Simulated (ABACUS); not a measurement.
## A series of single points on Co

System: Co (P-3m1, 2 atoms in the cell).
Method: Kohn-Sham DFT of a periodic cell, PBE, PseudoDojo NC SR 0.4.1 PBE standard, spin-polarised (ABACUS 3.10.1).

The 7 runs differ only in the geometry, by an even scaling of the cell at fixed fractional positions. The structure derives from a Materials Project entry.

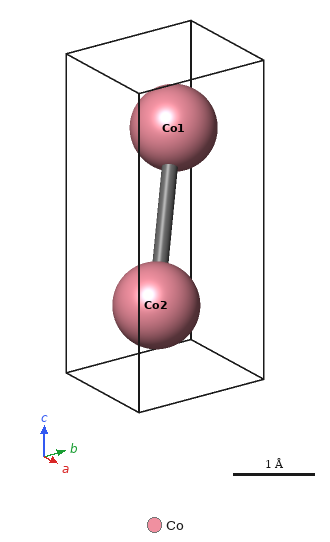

Figure 1. The structure of run 4 (ball-and-stick view of the cell of the calculation, seen slightly off an axis; atoms are numbered from 1 in the order of the input).

### The input of run 4
```
INPUT_PARAMETERS
suffix              Co
calculation         scf
basis_type          pw
pseudo_dir          ./
symmetry            1
dft_functional      pbe
ecutwfc             97
pseudo_rcut         10
nspin               2
nbands              23
ks_solver           dav
smearing_method     fd
smearing_sigma      0.00367493
scf_thr             1e-08
scf_nmax            100
mixing_type         broyden
mixing_beta         0.4
cal_force           1
cal_stress          1
kpar                4
```

### File STRU of run 4
```
ATOMIC_SPECIES
Co 58.9332 Co.upf

LATTICE_CONSTANT
1.8897261246

LATTICE_VECTORS
2.4873648738 0.0000000000 0.0000000000
-1.2436824369 2.1541211692 0.0000000000
0.0000000000 0.0000000000 4.0632895034

ATOMIC_POSITIONS
Direct

Co
0.0
2
0.3333333333 0.6666666667 0.7401390000 1 1 1 mag 2
0.6666666667 0.3333333333 0.2598610000 1 1 1 mag 2
```

### File KPT of run 4
```
K_POINTS
0
Gamma
12 12 7 0 0 0
```

Command:
```bash
OMP_NUM_THREADS=1 mpirun -np 4 abacus > log
```

Run 2 differs from it as follows:
```diff
-2.4873648738 0.0000000000 0.0000000000
--1.2436824369 2.1541211692 0.0000000000
-0.0000000000 0.0000000000 4.0632895034
+2.4537477140 0.0000000000 0.0000000000
+-1.2268738570 2.1250078548 0.0000000000
+0.0000000000 0.0000000000 4.0083734539
```

### Results, with one run withheld

| run | volume per atom (Å³) | free energy per atom, from the lowest run given (meV) | pressure (GPa) |
| --- | --- | --- | --- |
| 1 | 10.233 | 34.34 | 16.30 |
| 2 | 10.450 | ? | ? |
| 3 | 10.668 | 4.73 | 5.70 |
| 4 | 10.886 | 0.00 | 1.20 |
| 5 | 11.103 | 1.10 | −2.89 |
| 6 | 11.321 | 7.48 | −6.58 |
| 7 | 11.539 | 18.62 | −9.87 |

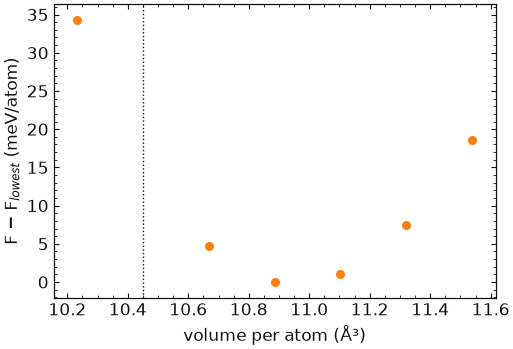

Figure 2. Free energy per atom of the runs given; the dotted line marks run 2.

What should run 2 give?

A cubic polynomial in V^(−2/3) (the Birch–Murnaghan form), fitted to the 6 runs given, misses them by under 0.01 meV per atom. With x = V^(−2/3) − 0.20287 Å⁻², it reads F = −0.25185 + 63.272 x + 3.9181e+05 x² + 2.3084e+05 x³ (meV per atom). At run 2 it gives 15.97 meV per atom, and the run itself gives 15.93. The slope of the fit gives a pressure −dF/dV of 10.82 GPa there, and the run prints 10.73 GPa. The two needn't agree exactly: the fit is approximate, and the printed stress carries an error of its own. The fit has its minimum at 10.950 Å³ per atom, where V d²F/dV² gives 210 GPa. Cell shape and fractional positions are held, so this is the stiffness under even scaling; the relaxed bulk modulus wasn't computed.

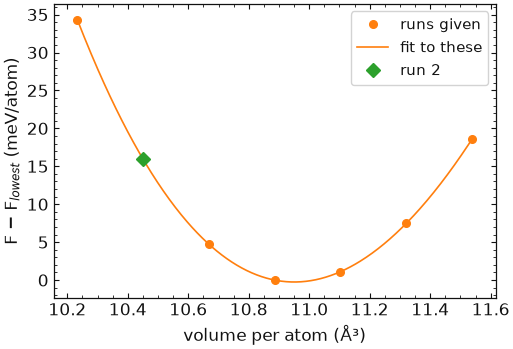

Figure 3. The fit and the withheld run.

### Some lines of the output (run 2)
```
[...]
 E_Fermi        1.4940639492         20.3277828853
 E_Fermi        1.4714866233         20.0206026077
 E_Fermi        1.4762958080         20.0860349217
 E_Fermi        1.4778716636         20.1074755372
 E_Fermi        1.4774790844         20.1021342239
 E_Fermi        1.4774978543         20.1023896013
 E_Fermi        1.4774947854         20.1023478469
 E_Fermi        1.4774858287         20.1022259845
 E_KS(sigma->0) -612.1437684006      -8328.6432454404
 E_Fermi        1.4774826097         20.1021821873
 final etot is -8328.6505752 eV
 EFERMI = 20.102182187 eV
 TOTAL-PRESSURE: 107.270774 KBAR
 !FINAL_ETOT_IS -8328.6505752065459092 eV
```

Timing: 7 timed runs behind this (PBE equation of state; inputs of 2 atoms) needed 12 to 25 s of wall time each (median 24 s), on 4 MPI ranks of AMD EPYC 9R45 (Zen 5). The hosts were shared with other jobs.
